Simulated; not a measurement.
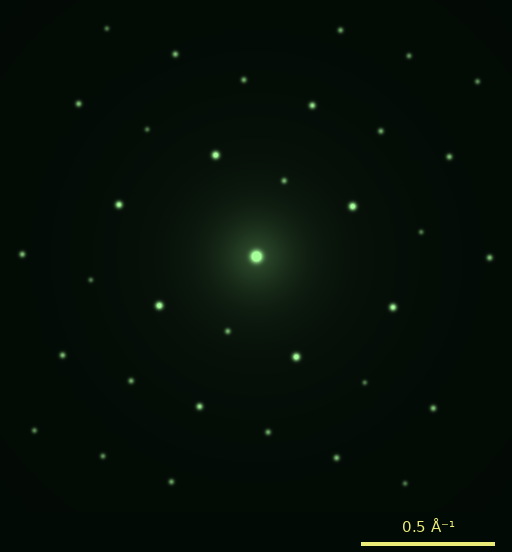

Computed electron diffraction pattern, 200 kV, single scattering only, B = 0.8 Å².

Candidate phases (model or computed cells):
A. Ir, space group Fm-3m (No. 225), a = 3.832 Å
B. Ir, space group Fm-3m (No. 225), a = 3.81 Å
C. Ir, space group Cmcm (No. 63), a = 2.69 Å, b = 6.57 Å, c = 3.61 Å
D. Ir, space group P6_3/mmc (No. 194), a = 2.72 Å, c = 8.89 Å (hexagonal axes)

Identify the phase and the zone axis.

Candidate C (Ir), along [100]. The spots form a rectangular net whose two shortest vectors correspond to d = 3.61 Å and 3.29 Å, 90.0° apart. They index as 0 0 1 (itself extinct) and 0 2 0; no zone of the other candidates with indices up to 3 has this net. Some points of the net are extinct or too weak to see.

Cost: 4 timed runs behind this took 1.5 s to 2.6 min of wall time each, on 2 to 4 threads of Arm Neoverse V1 (where recorded). Some hosts were shared, so the times are rough. The program was a development build.
